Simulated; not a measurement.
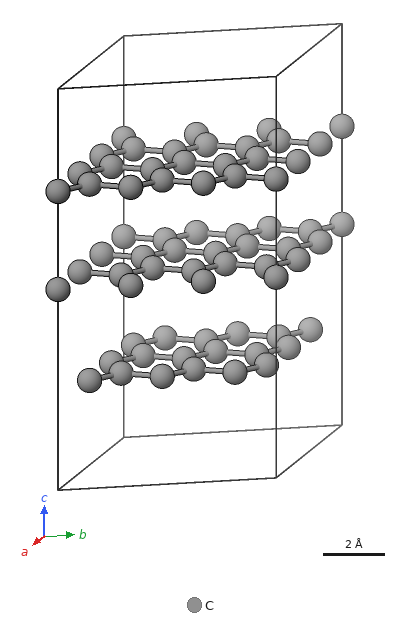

Figure 1. The structure (ball-and-stick view of the 3 × 3 repeat of the cell, with the vacuum cut short, seen slightly off an axis). Near neighbours in the crystal (not all of them lie inside the picture): C has 3 C at 1.42 Å.

## Single-point calculation, with input and output: C (part 1 of 2)

- system: C (slab, 6 atoms in the cell)
- method: DFT, PBE, dispersion d3bj, plane waves, PAW, Ueff = 40 eV on C p, no spin polarisation

The structure derives from an entry of the Crystallography Open Database. Some settings of this run were made unusual or wrong on purpose.

### Input file
```yaml
crystal:
  lattice:
    - [2.4650495083, 0.0, 0.0]
    - [-1.2325247542, 2.1347954958, 0.0]
    - [0.0, 0.0, 23.6987123419]
  atoms:
    - { symbol: C, position: [0.6666666667, 0.3333333333, 0.3586692761] }
    - { symbol: C, position: [0.3333333333, 0.6666666667, 0.3587372125] }
    - { symbol: C, position: [0.3333333333, 0.6666666667, 0.4999660318] }
    - { symbol: C, position: [0.0, 0.0, 0.5000339682] }
    - { symbol: C, position: [0.0, 0.0, 0.6412627875] }
    - { symbol: C, position: [0.6666666667, 0.3333333333, 0.6413307239] }
basis:
  ecutwfc: 420
kpoints:
  mp_grid: { grid: [12, 12, 1] }
hamiltonian:
  xc: pbe
  dispersion: d3bj
  hubbard: { sites: [{ species: C, l: p, u_eff: 40.0 }] }
scf:
  occupations: { method: gaussian, width: 0.05 }
  max_iter: 80
output:
  forces: true
  eigenvalues: true
efield:
  axis: 3
  dipole_correction: true
  ramp_width: 0.04
```

Hardware: 1 thread of Arm Neoverse V2, 24 GiB of memory available, shared host.

Run as:
```bash
dft run input.yaml --threads 1 --pin off --max-ram 2560MiB --backend cpu --events-out ev --progress --plain --runs-dir out
```

### What the program printed
```
C: projections on atomic orbitals take those of the free atom [He] 2s2 2p2, of charge +0.00 (hamiltonian.pseudopotentials.projection_atoms); the dataset's partial waves leave at most 3.7e-9 of an orbital's norm unspanned inside its sphere
Engine: dft, aarch64-unknown-linux-gnu
Pseudopotentials: kind: paw
Pseudopotential: C, paw, valence charge 4, recommended cutoff 420 eV (normal), C.paw
Functional definition: PBE
  parameter kappa = 0.804
  parameter beta = 0.06672455060314922
  exchange = pbe_x(kappa = kappa, mu = beta*pi^2/3)
  correlation = pbe_c(beta = beta)
Crystal: 6 atoms, lattice volume = 124.712 Å³
Basis set: ecut = 420 eV, 2353 PW (Γ), exchange–correlation on 36×36×320 points (8 copies of the dense FFT grid, shifted against one another)
Bands: 18, of which v1, the nominal top of the filled ones, is band 12 counted from 1 (11 counted from 0)
Symmetry: 6 space group operations
k-points: 19 of 144 (time reversal used)
Non-local potential: C, projectors of the file, l = 0: 2, l = 1: 2, l = 2: 1
PAW form: soft (Blöchl's): semilocal exchange-correlation on the pseudo side does not see the compensation charge
PAW one-centre angular grid: C, 110 points (default); XC on 64 Gauss nodes
Initial density: superposition of atomic densities (neutral atoms: chi_scale 0, normalization atom)
Initial wavefunctions: pseudopotential atomic-orbital guess
Functional: x = pbe(κ = 0.804, μ = 0.2195149727645171), c = pbe(β = 0.06672455060314922)
```
